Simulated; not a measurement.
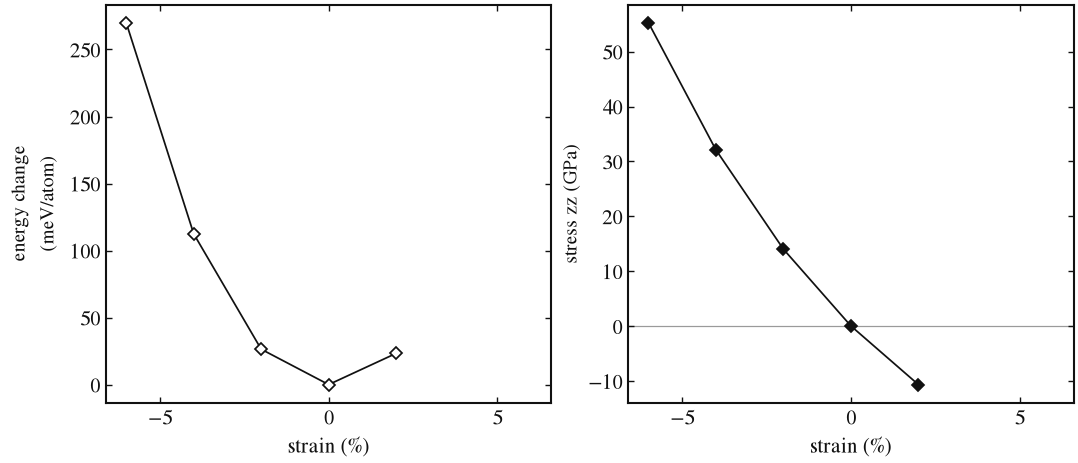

The figure shows the energy change and stress zz against strain for AlGaN₂, space group P3m1 (No. 156).

The given structure:
```xyz
4
Lattice="3.1194 0.0000 0.0000 -1.5597 2.7015 0.0000 0.0000 0.0000 5.0521" Properties=species:S:1:pos:R:3 pbc="T T T"
Al    0.0000    0.0000    5.0496
Ga    1.5597    0.9005    2.5119
N     1.5597    0.9005    0.5701
N     0.0000    0.0000    3.1668
```

Calculation: energy, stress and cell of a relaxed crystal along a series of strains, atoms and what the cell freedom names relaxed within the symmetry; stress is positive in compression; plane waves with PAW datasets, Γ-centred k mesh; energies extrapolated to zero smearing. Level: LDA, no spin polarisation.

```json
{"setting": "wave cutoff", "value": "420 eV"}
{"setting": "k mesh", "value": "12×12×6"}
{"setting": "occupations", "value": "Gaussian"}
{"setting": "smearing width", "value": "0.02 eV"}
{"setting": "strain kind", "value": "isotropic"}
{"setting": "cell freedom", "value": "cell held, all vectors scaled"}
```

The points at strain 4 % and 6 % are left out of the plot. What values does the calculation give there?

```json
{"strain (%)": "4", "energy change (meV/atom)": "88", "stress zz (GPa)": "-18.69"}
{"strain (%)": "6", "energy change (meV/atom)": "186", "stress zz (GPa)": "-24.62"}
```

Wall time of the runs with 4 atoms in the input: LDA single point, 12 s on one thread of Intel Xeon at 2.5 GHz (Skylake/Cascade Lake); LDA relaxation (6 runs), 18 to 27 s each on one thread of virtual AMD Turin (Zen 5). This isn't a like-for-like benchmark. The hosts were shared, so the times are rough. The program was a development build.
